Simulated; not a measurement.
## Run report: TaC, geometry relaxation (part 2 of 2)

The same run, continued: TaC (slab, 8 atoms in the cell); DFT PBEsol, scalar-relativistic, plane waves, PAW, no spin polarisation; cutoff 420 eV, 9×9×1 k-mesh, Gaussian smearing of 0.1 eV. The structure derives from an entry of the Crystallography Open Database. The input holds or restrains some coordinates. It belongs to a series of runs on one base structure; here: clean slab, lower half held.

Geometry of the input (Å; fractional positions):
```
3.1393  0.0000  0.0000
0.0000  3.1393  0.0000
0.0000  0.0000  23.6595
Ta 0.5000  0.5000  0.3593
C  0.0000  0.0000  0.3593
Ta 0.0000  0.0000  0.4531
C  0.5000  0.5000  0.4531
Ta 0.5000  0.5000  0.5469
C  0.0000  0.0000  0.5469
Ta 0.0000  0.0000  0.6407
C  0.5000  0.5000  0.6407
```

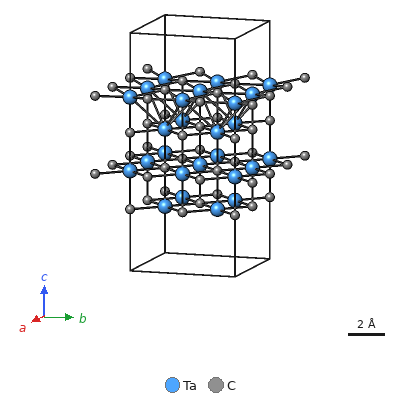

Fig. 1: The geometry at step 2 of the log (ball-and-stick view of the 2 × 2 repeat of the cell, with the vacuum cut short, seen slightly off an axis; bonded neighbours outside the cell are drawn too).

### Output, continued
```
SCF iter   1: F=—  HF=-40215.572357 eV  |F-HF|=—  |Δ(HF+E_count)|=         —  Δρ=1.82e-3  dr2=1.15e-2  ethr=9.25e-4  p=-0.015 e·Å  D=-1.16e-2 V/Å  ΔV_dip=0.28 eV  dr2_dipole=1.18e-3  V_vac-E_F(+/−)=3.55/3.28 eV  ⟨swp⟩=2.2  Hψ=1036  notcnv=0  defer=23
efield: sawtooth ramp at fractional position 0.9800 (handed on by an earlier solve), width 0.0400; the density the first Hamiltonian is built on has a dipole p = -0.015 e·Å; the dipole correction subtracts the counter field D = -1.16e-2 V/Å, which shifts the + side's vacuum level by +0.28 eV against the − side's; the planar-averaged density in the ramp window peaks in size at 3.4e-6 e/Å³
preconditioner: auto → LDOS  [metal: Δε(μ)=0.020 eV  Ē_g=7.747 eV  σ=0.100 eV  W_gap=0.11  n_scr=44 (ndim 8)  ℏωp=14.6 eV  f_vac=0.560  D(μ)=5.79/eV (n_scr^D=34)  β→1.0]
SCF iter   2: F=—  HF=-40215.569860 eV  |F-HF|=—  |Δ(HF+E_count)|=   2.50e-3  Δρ=8.16e-4  dr2=2.05e-3  ethr=1.69e-5  p=-0.018 e·Å  D=-1.43e-2 V/Å  ΔV_dip=0.34 eV  dr2_dipole=2.34e-7  V_vac-E_F(+/−)=3.62/3.28 eV  ⟨swp⟩=3.2  Hψ=1324  notcnv=0  defer=24
SCF iter   3: F=—  HF=-40215.569579 eV  |F-HF|=—  |Δ(HF+E_count)|=   2.81e-4  Δρ=2.09e-4  dr2=3.46e-4  ethr=3.02e-6  p=-0.019 e·Å  D=-1.45e-2 V/Å  ΔV_dip=0.34 eV  dr2_dipole=4.37e-5  V_vac-E_F(+/−)=3.63/3.28 eV  ⟨swp⟩=2.1  Hψ=1014  notcnv=0  defer=24
SCF iter   4: F=—  HF=-40215.569525 eV  |F-HF|=—  |Δ(HF+E_count)|=   5.40e-5  Δρ=7.97e-5  dr2=4.23e-5  ethr=5.09e-7  p=-0.019 e·Å  D=-1.51e-2 V/Å  ΔV_dip=0.36 eV  dr2_dipole=1.24e-5  V_vac-E_F(+/−)=3.64/3.29 eV  ⟨swp⟩=2.4  Hψ=1017  notcnv=0  defer=24
SCF iter   5: F=-40215.569515 eV  HF=-40215.569520 eV  |F-HF|=5.58e-6  |Δ(HF+E_count)|=   4.89e-6  Δρ=2.37e-5  dr2=6.05e-6  ethr=1.75e-8  p=-0.020 e·Å  D=-1.54e-2 V/Å  ΔV_dip=0.36 eV  dr2_dipole=2.07e-6  V_vac-E_F(+/−)=3.65/3.29 eV  ⟨swp⟩=22.2  Hψ=7292  notcnv=0
SCF 4 converged in 5 iterations: F = -40215.569515 eV  dr2 = 6.05e-6
  Residual-converged pass: ⟨swp⟩=1.1  Hψ=691  notcnv=0  max |occ|·‖R‖ = 7.1e-9 eV (tolerance 1.0e-8 eV)  dr2=6.05e-6  dr2_onsite=1.85e-8  max |Δocc| = 1.8e-10
relax step   4: F+E_penalty+E_count = -40215.56951476 eV  Δ(F+E_penalty+E_count) = -1.005e-2 eV  max|allowed force component| = 2.063e-1 eV/Å  Δτ_max = 0.0291 Å  (5 SCF iters, dr2 threshold 1.19e-5 eV, accepted)
SCF iter   1: F=—  HF=-40215.571704 eV  |F-HF|=—  |Δ(HF+E_count)|=         —  Δρ=7.79e-4  dr2=1.57e-3  ethr=3.60e-5  p=-0.020 e·Å  D=-1.54e-2 V/Å  ΔV_dip=0.36 eV  dr2_dipole=4.06e-5  V_vac-E_F(+/−)=3.64/3.28 eV  ⟨swp⟩=2.0  Hψ=1147  notcnv=0  defer=3
efield: sawtooth ramp at fractional position 0.9800 (handed on by an earlier solve), width 0.0400; the density the first Hamiltonian is built on has a dipole p = -0.020 e·Å; the dipole correction subtracts the counter field D = -1.54e-2 V/Å, which shifts the + side's vacuum level by +0.36 eV against the − side's; the planar-averaged density in the ramp window peaks in size at 3.4e-6 e/Å³
preconditioner: auto → LDOS  [metal: Δε(μ)=0.005 eV  Ē_g=7.756 eV  σ=0.100 eV  W_gap=0.03  n_scr=44 (ndim 8)  ℏωp=14.6 eV  f_vac=0.560  D(μ)=5.56/eV (n_scr^D=34)  β→1.0]
SCF iter   2: F=—  HF=-40215.571417 eV  |F-HF|=—  |Δ(HF+E_count)|=   2.87e-4  Δρ=3.59e-4  dr2=5.08e-4  ethr=2.31e-6  p=-0.020 e·Å  D=-1.52e-2 V/Å  ΔV_dip=0.36 eV  dr2_dipole=1.84e-6  V_vac-E_F(+/−)=3.64/3.28 eV  ⟨swp⟩=3.1  Hψ=1314  notcnv=0  defer=3
SCF iter   3: F=—  HF=-40215.571311 eV  |F-HF|=—  |Δ(HF+E_count)|=   1.06e-4  Δρ=7.94e-5  dr2=3.33e-5  ethr=7.47e-7  p=-0.020 e·Å  D=-1.54e-2 V/Å  ΔV_dip=0.36 eV  dr2_dipole=7.99e-7  V_vac-E_F(+/−)=3.65/3.28 eV  ⟨swp⟩=2.0  Hψ=966  notcnv=0  defer=3
SCF iter   4: F=—  HF=-40215.571310 eV  |F-HF|=—  |Δ(HF+E_count)|=   1.03e-6  Δρ=2.48e-5  dr2=6.51e-6  ethr=4.89e-8  p=-0.020 e·Å  D=-1.54e-2 V/Å  ΔV_dip=0.36 eV  dr2_dipole=2.37e-7  V_vac-E_F(+/−)=3.65/3.29 eV  ⟨swp⟩=2.7  Hψ=1147  notcnv=0  defer=3
SCF iter   5: F=-40215.571309 eV  HF=-40215.571310 eV  |F-HF|=1.17e-6  |Δ(HF+E_count)|=   1.84e-7  Δρ=9.15e-6  dr2=1.21e-6  ethr=4.36e-9  p=-0.020 e·Å  D=-1.54e-2 V/Å  ΔV_dip=0.36 eV  dr2_dipole=2.68e-7  V_vac-E_F(+/−)=3.65/3.29 eV  ⟨swp⟩=19.7  Hψ=6550  notcnv=0
SCF 5 converged in 5 iterations: F = -40215.571309 eV  dr2 = 1.21e-6
relax step   5: F+E_penalty+E_count = -40215.57130869 eV  Δ(F+E_penalty+E_count) = -1.794e-3 eV  max|allowed force component| = 4.834e-2 eV/Å  Δτ_max = 0.0101 Å  (5 SCF iters, dr2 threshold 2.96e-6 eV, accepted)
SCF iter   1: F=—  HF=-40215.571422 eV  |F-HF|=—  |Δ(HF+E_count)|=         —  Δρ=3.02e-4  dr2=6.53e-4  ethr=3.15e-6  p=-0.020 e·Å  D=-1.54e-2 V/Å  ΔV_dip=0.36 eV  dr2_dipole=8.60e-5  V_vac-E_F(+/−)=3.65/3.29 eV  ⟨swp⟩=2.0  Hψ=1121  notcnv=0
efield: sawtooth ramp at fractional position 0.9800 (handed on by an earlier solve), width 0.0400; the density the first Hamiltonian is built on has a dipole p = -0.020 e·Å; the dipole correction subtracts the counter field D = -1.54e-2 V/Å, which shifts the + side's vacuum level by +0.36 eV against the − side's; the planar-averaged density in the ramp window peaks in size at 3.4e-6 e/Å³
preconditioner: auto → LDOS  [metal: Δε(μ)=0.013 eV  Ē_g=7.746 eV  σ=0.100 eV  W_gap=0.07  n_scr=44 (ndim 8)  ℏωp=14.6 eV  f_vac=0.560  D(μ)=5.56/eV (n_scr^D=34)  β→1.0]
SCF iter   2: F=—  HF=-40215.571355 eV  |F-HF|=—  |Δ(HF+E_count)|=   6.70e-5  Δρ=1.92e-4  dr2=1.86e-4  ethr=9.60e-7  p=-0.020 e·Å  D=-1.53e-2 V/Å  ΔV_dip=0.36 eV  dr2_dipole=1.78e-5  V_vac-E_F(+/−)=3.65/3.29 eV  ⟨swp⟩=2.7  Hψ=1108  notcnv=0
SCF iter   3: F=—  HF=-40215.571319 eV  |F-HF|=—  |Δ(HF+E_count)|=   3.63e-5  Δρ=4.98e-5  dr2=3.58e-5  ethr=2.74e-7  p=-0.020 e·Å  D=-1.53e-2 V/Å  ΔV_dip=0.36 eV  dr2_dipole=5.30e-6  V_vac-E_F(+/−)=3.65/3.29 eV  ⟨swp⟩=2.9  Hψ=1129  notcnv=0
SCF iter   4: F=—  HF=-40215.571362 eV  |F-HF|=—  |Δ(HF+E_count)|=   4.25e-5  Δρ=1.71e-5  dr2=5.46e-6  ethr=5.27e-8  p=-0.020 e·Å  D=-1.53e-2 V/Å  ΔV_dip=0.36 eV  dr2_dipole=1.11e-6  V_vac-E_F(+/−)=3.65/3.29 eV  ⟨swp⟩=2.1  Hψ=880  notcnv=0
SCF iter   5: F=—  HF=-40215.571361 eV  |F-HF|=—  |Δ(HF+E_count)|=   8.80e-8  Δρ=4.67e-6  dr2=2.89e-7  ethr=8.02e-9  p=-0.020 e·Å  D=-1.53e-2 V/Å  ΔV_dip=0.36 eV  dr2_dipole=4.82e-8  V_vac-E_F(+/−)=3.65/3.29 eV  ⟨swp⟩=1.8  Hψ=726  notcnv=0
SCF iter   6: F=-40215.571362 eV  HF=-40215.571362 eV  |F-HF|=1.68e-8  |Δ(HF+E_count)|=   5.92e-8  Δρ=1.33e-6  dr2=5.94e-9  ethr=1.47e-10  p=-0.020 e·Å  D=-1.53e-2 V/Å  ΔV_dip=0.36 eV  dr2_dipole=3.55e-10  V_vac-E_F(+/−)=3.65/3.29 eV  ⟨swp⟩=17.5  Hψ=5774  notcnv=0
SCF 6 converged in 6 iterations: F = -40215.571362 eV  dr2 = 5.94e-9
relax step   6: F+E_penalty+E_count = -40215.57136156 eV  Δ(F+E_penalty+E_count) = -5.287e-5 eV  max|allowed force component| = 2.331e-2 eV/Å  Δτ_max = 0.0048 Å  (6 SCF iters, accepted)
WARN: The output density's exchange-correlation potential varies sharply where the density is thin. Do not read a vacuum level from v_tot or v_xc, or from such a field of the output density. On a cell that repeats whose density bears no net charge and no dipole along the vacuum's axis use v_es (v_loc + v_h of the components); under efield.dipole_correction with no amplitude use v_es + v_field, which holds any external_charges[].barrier, or the levels of the report's work_function block, which leave it out; under a non-zero efield.amplitude the vacuum is tilted and has no level; on a cell that repeats and bears such a dipole with no correction it is tilted too, and efield.dipole_correction with no amplitude gives each side of its ramp a level where efield: is served; in a cell that repeats whose density bears a net charge (total_charge, or a fill off its count) it is curved and has none; of a slab under crystal.periodic whose density bears no net charge use v_es, which has a level on each side, short of where the two are joined; of another it falls or rises all the way out and has none; of a slab beside external_charges read slab_vacuum_level instead, which it has where they leave it neutral. The grid or the basis barely resolves most such structure, and the values can differ between equally converged runs; as a rule a tighter scf.convergence.dr2_threshold does not remove it. Where the density itself ripples (under the LDA too) a higher basis.ecutwfc lessens it. The files hold the spikes' plane waves up to the density's cutoff. Files: v_tot_of_output_density and the like, and their columns of v_z.tsv (output.write_potential); v_xc_of_output_density and the like, and their columns of v_comp_z.tsv (output.write_potential_components). Measured: with its Gaussian average of σ = 0.25 Å subtracted twice, the exchange-correlation potential is over 0.1 eV at 60 of the grid points where the equally averaged density (valence and model cores) is under 1e-3 e/Å³, and 0.181 eV at the most among them, at an averaged density of 3.6e-8 e/Å³. The input density's (outcome.potential() and, of a run that writes arrays, v_tot and v_xc) is over 0.1 eV, so measured, at 39 points of its own thin density, 0.273 eV at the most. See output.write_potential in the manual, Limitations
SCF converged after 6 iterations
Free energy (F): -40215.571362 eV
Harris-Foulkes:  -40215.571362 eV  (|F-HF|=1.68e-8)
Internal energy: -40215.543527 eV  (E = F + TS)
E sigma→0 (E₀):  -40215.557444 eV
Entropy (-TS):   -0.027835 eV (-3.479 meV/atom)
Fermi energy:    5.393591 eV
Dipole field:    D = -0.015238 V/Å  (p = -0.019635 e·Å, saw-weighted, corrected)
Work function:   Φ+ = 3.6483 eV   Φ− = 3.2878 eV
Levels:          The Fermi level and band energies are counted from a zero that moves with the ramp; work functions are not
--- Per-component energies (eV) ---
  E_band       = -1238.022570
  E_kinetic    = 1818.687045
  E_local      = -70191.484999  (includes V_loc(G=0)·N_el)
  E_nonlocal   = 175.615283
  E_hartree    = 34251.257940
  E_xc         = -1060.671507
  E_vxc        = -1054.962309  (∫ρ·V_xc dr)
  E_paw        = -33471.276450  (= ΣΔE_a)
  E_vpaw       = -488.359307  (= ΣTr[D̂ρ^β])
  E_aug_tail   = 0.000634  (compensation charges beyond the density's cutoff)
  E_efield     = 0.000150  (sawtooth field / dipole correction)
  E_vefield    = -0.039378  (∫n·V_field dr)
  E_ewald      = 28261.389390
  E_core_change = 0.938988  (= ΣΔE_core)
  E_smearing   = -0.027835  (= −TS)
  E_closure    = -0.000000  (closes the sum)
  Σ components = -40215.571362   (vs F -40215.571362, Δ=0.00e0)
--- Forces (eV/Å), atoms counted from 1 ---
  atom   1  Ta    -0.00000000     0.00000000     2.81608511
  atom   2  C      0.00000000     0.00000000    -1.38805757
  atom   3  Ta     0.00000000     0.00000000     0.54566874
  atom   4  C      0.00000000     0.00000000    -1.94653443
  atom   5  Ta     0.00000000     0.00000000    -0.02296969
  atom   6  C     -0.00000000     0.00000000    -0.02330500
  atom   7  Ta     0.00000000     0.00000000     0.01104206
  atom   8  C      0.00000000     0.00000000     0.00803070
  max |Σ_I F_I| component: 4.01e-5 eV/Å
--- Band table (eV; the first three rows and the last of 15) ---
  k-point 0: bands = ["-63.3724", "-63.1939", "-63.1534", "-63.1056", "-30.1790", "-30.0357", "-29.7938", "-29.7592", "-29.7592", "-29.6748", "-29.6748", "-29.5637", "-29.5637", "-29.5262", "-29.4263", "-29.4263", "-9.0709", "-7.9149", "-7.1093", "-6.8743", "-0.1574", "0.2788", "0.9082", "1.8289", "1.8587", "2.3548", "2.9465", "2.9770", "2.9770", "3.1434", "3.1434", "3.7545", "3.7545", "3.8452", "4.8776", "4.8776", "5.3144", "5.5635", "5.5635", "6.1489", "6.8309", "7.3787"]
  k-point 1: bands = ["-63.3704", "-63.1909", "-63.1518", "-63.1047", "-30.1670", "-30.0429", "-29.8542", "-29.7865", "-29.7467", "-29.6842", "-29.6673", "-29.6164", "-29.5614", "-29.5271", "-29.4529", "-29.4247", "-8.8417", "-7.7035", "-6.9149", "-6.6661", "-0.3104", "0.1015", "0.6718", "1.3443", "1.7319", "2.0633", "2.2884", "2.3451", "2.4902", "2.7921", "3.2702", "3.6501", "3.7759", "3.9818", "4.2498", "5.0216", "5.0758", "5.3432", "5.6777", "6.5286", "7.3299", "7.6866"]
  k-point 2: bands = ["-63.3652", "-63.1829", "-63.1475", "-63.1027", "-30.1519", "-30.0667", "-29.9825", "-29.8543", "-29.7750", "-29.7129", "-29.6565", "-29.6478", "-29.5922", "-29.5576", "-29.4811", "-29.4209", "-8.1981", "-7.1154", "-6.3814", "-6.0842", "-0.9182", "-0.7165", "0.2175", "0.6309", "1.0906", "1.2434", "1.3478", "1.3621", "1.6739", "1.9436", "2.1555", "2.4431", "4.5253", "4.9584", "5.0033", "5.2040", "5.5491", "5.7981", "6.2336", "6.7878", "7.5225", "8.1844"]
  k-point 14: bands = ["-63.3401", "-63.1503", "-63.1241", "-63.0842", "-30.1467", "-30.1441", "-30.0265", "-30.0099", "-30.0009", "-29.8742", "-29.8557", "-29.7898", "-29.7425", "-29.7083", "-29.7021", "-29.6746", "-7.1049", "-7.0408", "-6.0749", "-5.8574", "-0.0189", "0.0656", "0.4163", "0.4677", "0.4879", "0.7934", "1.2033", "1.3581", "2.3254", "2.6889", "2.7548", "3.2112", "3.5003", "4.0395", "5.4297", "5.4565", "7.4471", "7.5389", "7.8760", "8.4941", "9.2954", "9.3933"]
--- Relaxed structure (6 steps of the walk, 6 accepted, 0 SCFs on fresh bases) ---
  F+E_penalty+E_count = -40215.57136156 eV   max|allowed force component| = 2.331e-2 eV/Å
  atoms:
    - { symbol: Ta, position: [0.49999999999999994, 0.49999999999999994, 0.3592642103999999] }
    - { symbol: C, position: [0.0, 0.0, 0.3592642103999999] }
    - { symbol: Ta, position: [0.0, 0.0, 0.45308807009999996] }
    - { symbol: C, position: [0.49999999999999994, 0.49999999999999994, 0.45308807009999996] }
    - { symbol: Ta, position: [0.49999999999999994, 0.49999999999999994, 0.5440795061001642] }
    - { symbol: C, position: [1.1407072711487958e-34, 0.0, 0.5476692334030396] }
    - { symbol: Ta, position: [-6.786728974565945e-34, 0.0, 0.634482922517812] }
    - { symbol: C, position: [0.49999999999999994, 0.49999999999999994, 0.6419923099625896] }
```

### Trajectory as extended XYZ (Å, eV, eV/Å), 6 frames, from step=1 to step=6
```
8
Lattice="3.1393 0.0000 0.0000 0.0000 3.1393 0.0000 0.0000 0.0000 23.6595" Properties=species:S:1:pos:R:3:forces:R:3 step=1 energy=-40215.33211
Ta    1.5697    1.5697    8.5000    0.0000   0.0000   2.5151
C     0.0000    0.0000    8.5000    0.0000   0.0000  -1.2583
Ta    0.0000    0.0000   10.7198    0.0000   0.0000   0.1666
C     1.5697    1.5697   10.7198    0.0000   0.0000  -1.2079
Ta    1.5697    1.5697   12.9396    0.0000   0.0000  -0.1666
C     0.0000    0.0000   12.9396    0.0000   0.0000   1.2079
Ta    0.0000    0.0000   15.1595    0.0000   0.0000  -2.5151
C     1.5697    1.5697   15.1595    0.0000   0.0000   1.2583
8
Lattice="3.1393 0.0000 0.0000 0.0000 3.1393 0.0000 0.0000 0.0000 23.6595" Properties=species:S:1:pos:R:3:forces:R:3 step=2 energy=-40215.48449
Ta    1.5697    1.5697    8.5000    0.0000   0.0000   2.5948
C     0.0000    0.0000    8.5000    0.0000   0.0000  -1.4109
Ta    0.0000    0.0000   10.7198    0.0000   0.0000   0.5402
C     1.5697    1.5697   10.7198    0.0000   0.0000  -1.3998
Ta    1.5697    1.5697   12.9467    0.0000   0.0000  -1.2704
C     0.0000    0.0000   12.9232    0.0000   0.0000  -0.2070
Ta    0.0000    0.0000   14.9640    0.0000   0.0000   1.5655
C     1.5697    1.5697   15.2138    0.0000   0.0000  -0.4118
8
Lattice="3.1393 0.0000 0.0000 0.0000 3.1393 0.0000 0.0000 0.0000 23.6595" Properties=species:S:1:pos:R:3:forces:R:3 step=3 energy=-40215.55946
Ta    1.5697    1.5697    8.5000    0.0000   0.0000   2.6469
C     0.0000    0.0000    8.5000    0.0000   0.0000  -1.3696
Ta    0.0000    0.0000   10.7198    0.0000   0.0000   0.4710
C     1.5697    1.5697   10.7198    0.0000   0.0000  -1.6318
Ta    1.5697    1.5697   12.9064    0.0000   0.0000  -0.4130
C     0.0000    0.0000   12.9339    0.0000   0.0000   0.3452
Ta    0.0000    0.0000   15.0175    0.0000   0.0000  -0.1579
C     1.5697    1.5697   15.1868    0.0000   0.0000   0.1084
8
Lattice="3.1393 0.0000 0.0000 0.0000 3.1393 0.0000 0.0000 0.0000 23.6595" Properties=species:S:1:pos:R:3:forces:R:3 step=4 energy=-40215.56952
Ta    1.5697    1.5697    8.5000    0.0000   0.0000   2.7728
C     0.0000    0.0000    8.5000    0.0000   0.0000  -1.4040
Ta    0.0000    0.0000   10.7198    0.0000   0.0000   0.5103
C     1.5697    1.5697   10.7198    0.0000   0.0000  -1.8908
Ta    1.5697    1.5697   12.8772    0.0000   0.0000  -0.0400
C     0.0000    0.0000   12.9440    0.0000   0.0000   0.2063
Ta    0.0000    0.0000   15.0133    0.0000   0.0000  -0.0768
C     1.5697    1.5697   15.2000    0.0000   0.0000  -0.0763
8
Lattice="3.1393 0.0000 0.0000 0.0000 3.1393 0.0000 0.0000 0.0000 23.6595" Properties=species:S:1:pos:R:3:forces:R:3 step=5 energy=-40215.57131
Ta    1.5697    1.5697    8.5000    0.0000   0.0000   2.8150
C     0.0000    0.0000    8.5000    0.0000   0.0000  -1.3983
Ta    0.0000    0.0000   10.7198    0.0000   0.0000   0.5191
C     1.5697    1.5697   10.7198    0.0000   0.0000  -1.9726
Ta    1.5697    1.5697   12.8698    0.0000   0.0000   0.0233
C     0.0000    0.0000   12.9528    0.0000   0.0000   0.0483
Ta    0.0000    0.0000   15.0102    0.0000   0.0000  -0.0250
C     1.5697    1.5697   15.1899    0.0000   0.0000  -0.0094
8
Lattice="3.1393 0.0000 0.0000 0.0000 3.1393 0.0000 0.0000 0.0000 23.6595" Properties=species:S:1:pos:R:3:forces:R:3 step=6 energy=-40215.57136
Ta    1.5697    1.5697    8.5000    0.0000   0.0000   2.8161
C     0.0000    0.0000    8.5000    0.0000   0.0000  -1.3881
Ta    0.0000    0.0000   10.7198    0.0000   0.0000   0.5457
C     1.5697    1.5697   10.7198    0.0000   0.0000  -1.9465
Ta    1.5697    1.5697   12.8726    0.0000   0.0000  -0.0230
C     0.0000    0.0000   12.9576    0.0000   0.0000  -0.0233
Ta    0.0000    0.0000   15.0115    0.0000   0.0000   0.0110
C     1.5697    1.5697   15.1892    0.0000   0.0000   0.0080
```

### Key numbers

- outcome: converged under the restraints of the input
- electrons treated: 68
- free energy: −40215.5714 eV
- work function, top face: 3.65 eV
- work function, bottom face: 3.29 eV
- Fermi energy: 5.394 eV
- gap on the k-point mesh: none (metallic)
- final volume: 233.17 Å³
- work function (upper face): 3.65 eV
- largest force (length of the vector) at the end, held atoms and coordinates included: 2.816 eV/Å
- hardware: 1 thread of AMD EPYC (Zen 3), 32 GiB of memory available, shared host
- wall time: 1.8 min
- peak memory: 0.49 GiB

### Remarks

Warnings of the run: the exchange-correlation potential is rough where the density is thin. Spin–orbit coupling is left out, which matters for Ta.
